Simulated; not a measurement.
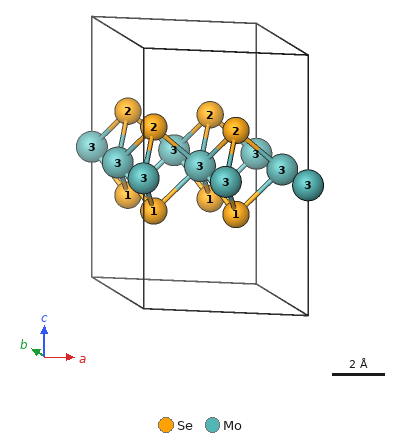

**Figure 1.** The structure as given in the input (ball-and-stick view of the 2 × 2 repeat of the cell, with the vacuum cut short, seen slightly off an axis; atoms are numbered from 1 in the order of the input). Near neighbours in the crystal (not all of them lie inside the picture): Se has 3 Mo at 2.51 Å; Mo has 6 Se at 2.51 Å.

Run report: MoSe₂, single-point calculation

The run: single-point calculation of MoSe₂ (3 atoms in the cell). Method and program: DFT PBEsol, scalar-relativistic, plane waves, PAW, no spin polarisation.

The structure was made by swapping elements on the sites of another compound; it need not be a known phase. It belongs to a series of runs on one base structure; here: band edges sought over the zone. Figures and captions count atoms from 1; the log counts them from 0 in places.

Output
```
Engine: dft, x86_64-unknown-linux-gnu
Pseudopotentials: kind: paw
Pseudopotential: Se, paw, valence charge 16, recommended cutoff 420 eV (normal), Se.paw
Pseudopotential: Mo, paw, valence charge 14, recommended cutoff 420 eV (normal), Mo.paw
Functional definition: PBEsol
  exchange = pbesol_x
  correlation = pbesol_c
Crystal: 3 atoms, lattice volume = 152.302 Å³
Basis set: ecut = 420 eV, 2995 PW (Γ), exchange–correlation on 48×48×240 points (8 copies of the dense FFT grid, shifted against one another)
Bands: 28, of which v1, the nominal top of the filled ones, is band 23 counted from 1 (22 counted from 0)
Symmetry: 12 space group operations
Space group: P-6m2 (ITA 187), of the structure as read, at distance tolerance 5.3e-5 Å
k-points: 38 of 288 (time reversal used)
Non-local potential: Se, projectors of the file, l = 0: 2, l = 1: 2, l = 2: 3, l = 3: 1
Non-local potential: Mo, projectors of the file, l = 0: 3, l = 1: 2, l = 2: 2, l = 3: 1
PAW form: soft (Blöchl's): semilocal exchange-correlation on the pseudo side does not see the compensation charge
PAW frozen core: Se, regenerated for the run's functional, and the local potential with it (the file was generated under x = pbe(κ = 0.804, μ = 0.2195149727645171), c = pbe(β = 0.06672455060314922))
PAW frozen core: Mo, regenerated for the run's functional, and the local potential with it (the file was generated under x = pbe(κ = 0.804, μ = 0.2195149727645171), c = pbe(β = 0.06672455060314922))
PAW one-centre angular grid: Se, 590 points (default); XC on 64 Gauss nodes
PAW one-centre angular grid: Mo, 590 points (default); XC on 64 Gauss nodes
Initial density: read from a saved state, or passed on in memory by an earlier SCF of this step, an earlier step, the calling program or the single point that the run made first
Initial wavefunctions: pseudopotential atomic-orbital guess
Functional: x = pbesol(κ = 0.804, μ = 0.12345679012345678), c = pbesol(β = 0.046)
iter 1 solved again at ethr=1.21e-7 eV; its pass at ethr=3.10e-3 eV (dr2=5.57e-5 eV) is discarded
SCF iter   1: F=—  HF=-15747.994749 eV  |F-HF|=—  |Δ(HF+E_count)|=         —  Δρ=9.96e-7  dr2=3.13e-9  ethr=1.21e-7  ⟨swp⟩=4.8  Hψ=8568  notcnv=0
eigensolver tolerance schedule: the retry pair's looser diagonalisation over-reported the residual by 17814.18 of it (diagonalisation noise at 2.29 of the residual, at the tolerance the schedule requests for it); recorded, not acted on — ethr = c·dr2/N_el stays at c = 1.0e-1
preconditioner: auto → none  [insulator: Δε(μ)=1.584 eV  Ē_g=8.496 eV  σ=0.020 eV  W_gap=1.00  n_scr=16 (ndim 8)  ℏωp=12.8 eV  f_vac=0.599  D(μ)=0.00/eV (n_scr^D=0)  ε∞_Penn≈3.3]
SCF iter   2: F=-15747.994749 eV  HF=-15747.994749 eV  |F-HF|=1.53e-8  |Δ(HF+E_count)|=   4.99e-7  Δρ=1.35e-6  dr2=1.64e-8  ethr=6.80e-12  ⟨swp⟩=8.9  Hψ=5197  notcnv=0
SCF 1 converged in 2 iterations: F = -15747.994749 eV  dr2 = 1.64e-8
  greatest PAW one-centre occupation: 1.000 electrons in one spin orbital (limit 2), on the Se atom at site 0 (counted from 0), in its partial waves of l = 2
NSCF: frozen V_eff on 7 k-points
NSCF: frozen V_eff on 7 k-points
NSCF: frozen V_eff on 4 k-points
NSCF: frozen V_eff on 4 k-points
NSCF: frozen V_eff on 4 k-points
NSCF: frozen V_eff on 3 k-points
NSCF: frozen V_eff on 1 k-points
NSCF: frozen V_eff on 3 k-points
SCF converged after 2 iterations
Free energy (F): -15747.994749 eV
Harris-Foulkes:  -15747.994749 eV  (|F-HF|=1.53e-8)
Internal energy: -15747.994749 eV  (E = F + TS)
E sigma→0 (E₀):  -15747.994749 eV
Fermi energy:    2.307008 eV
--- Per-component energies (eV) ---
  E_band       = -1298.074659
  E_kinetic    = 680.255580
  E_local      = -32459.067909  (includes V_loc(G=0)·N_el)
  E_nonlocal   = -1039.937911
  E_hartree    = 15828.359086
  E_xc         = -390.140889
  E_vxc        = -426.027980  (∫ρ·V_xc dr)
  E_paw        = -6879.799573  (= ΣΔE_a)
  E_vpaw       = 290.003381  (= ΣTr[D̂ρ^β])
  E_aug_tail   = -0.001164  (compensation charges beyond the density's cutoff)
  E_ewald      = 8510.111831
  E_core_change = 2.226200  (= ΣΔE_core)
  E_smearing   = -0.000000  (= −TS)
  E_closure    = -0.000000  (closes the sum)
  Σ components = -15747.994749   (vs F -15747.994749, Δ=0.00e0)
--- Forces (eV/Å), atoms counted from 1 ---
  atom   1  Se    -0.00000000     0.00000000     0.00034735
  atom   2  Se    -0.00000000     0.00000000    -0.00034735
  atom   3  Mo    -0.00000000    -0.00000000     0.00000000
  max |Σ_I F_I| component: 2.66e-17 eV/Å
--- Stress (GPa, compression-positive) ---
       -0.001189       0.000000       0.000000
       -0.000000      -0.001189       0.000000
        0.000000       0.000000      -0.001207
  P = ⅓ Tr σ = -0.0012 GPa (-0.012 kbar)
--- Band table (eV; the first three rows and the last of 38) ---
  k-point 0: bands = ["-59.1719", "-45.8822", "-45.8822", "-45.8818", "-45.8818", "-45.8404", "-45.8404", "-45.8394", "-45.8394", "-45.8243", "-45.8220", "-33.3811", "-33.1606", "-33.1606", "-12.8581", "-11.8104", "-4.0487", "-0.6298", "-0.6298", "-0.4224", "0.3986", "0.3986", "1.1652", "4.5082", "4.5082", "4.7678", "4.7678", "6.2312"]
  k-point 1: bands = ["-59.1719", "-45.8822", "-45.8822", "-45.8818", "-45.8818", "-45.8404", "-45.8404", "-45.8394", "-45.8394", "-45.8243", "-45.8220", "-33.3811", "-33.1606", "-33.1606", "-12.8581", "-11.8104", "-4.0487", "-0.6298", "-0.6298", "-0.4224", "0.3986", "0.3986", "1.1652", "4.5082", "4.5082", "4.7678", "4.7678", "6.3908"]
  k-point 2: bands = ["-59.1701", "-45.8821", "-45.8819", "-45.8819", "-45.8815", "-45.8405", "-45.8405", "-45.8396", "-45.8394", "-45.8241", "-45.8219", "-33.3768", "-33.1805", "-33.1651", "-12.7584", "-11.7560", "-3.9271", "-0.8847", "-0.7117", "-0.5288", "0.2354", "0.5332", "1.1428", "4.2161", "4.3089", "4.6135", "4.6585", "6.4417"]
  k-point 37: bands = ["-59.1420", "-45.8800", "-45.8791", "-45.8789", "-45.8788", "-45.8422", "-45.8414", "-45.8407", "-45.8400", "-45.8218", "-45.8193", "-33.3800", "-33.3430", "-33.3076", "-10.6873", "-10.6254", "-3.6861", "-3.1409", "-2.5897", "-1.9148", "-1.5192", "-0.6557", "1.5150", "3.0990", "4.0891", "4.7364", "6.1080", "8.1729"]
```

The run was set up as follows.

Input
```yaml
crystal:
  lattice:
    - [3.2675079212, 0.0, 0.0]
    - [-1.6337539606, 2.8297448668, 0.0]
    - [0.0, 0.0, 16.4718448024]
  atoms:
    - { symbol: Se, position: [0.3333333333, 0.6666666667, 0.8990332841] }
    - { symbol: Se, position: [0.3333333333, 0.6666666667, 0.1009667159] }
    - { symbol: Mo, position: [0.0, 0.0, 0.0] }
basis:
  ecutwfc: 420
kpoints:
  mp_grid: { grid: [12, 12, 2] }
  band_path: { path: [VBM, CBM], npoints: 2 }
hamiltonian:
  xc: pbesol
scf:
  occupations: { method: gaussian, width: 0.02 }
output:
  forces: true
  stress: true
  eigenvalues: true
checkpoint:
  read: start.run
  write: ck
  compress: false
  write_wavefunctions: false
  write_every: 100000
```

Command:
```bash
dft run input.yaml --threads 1 --pin off --max-ram 2560MiB --backend cpu --events-out ev --progress --plain --runs-dir out
```

Results in brief

| quantity | value |
| --- | --- |
| outcome | converged |
| space group (tolerance 0.01 Å) | P-6m2 (187) |
| electrons treated | 46 |
| free energy | −15747.9947 eV |
| Fermi energy | 2.307 eV |
| gap on the k-point mesh | 1.58 eV |
| gap on the band path | 1.58 eV |
| pressure | 0.00 GPa |
| largest force (length of the vector) | under 0.001 eV/Å |
| hardware | 1 thread of Intel Xeon @ 2.90GHz (Ice Lake), 32 GiB of memory available, shared host |
| wall time | 17 s |
| peak memory | 0.49 GiB |
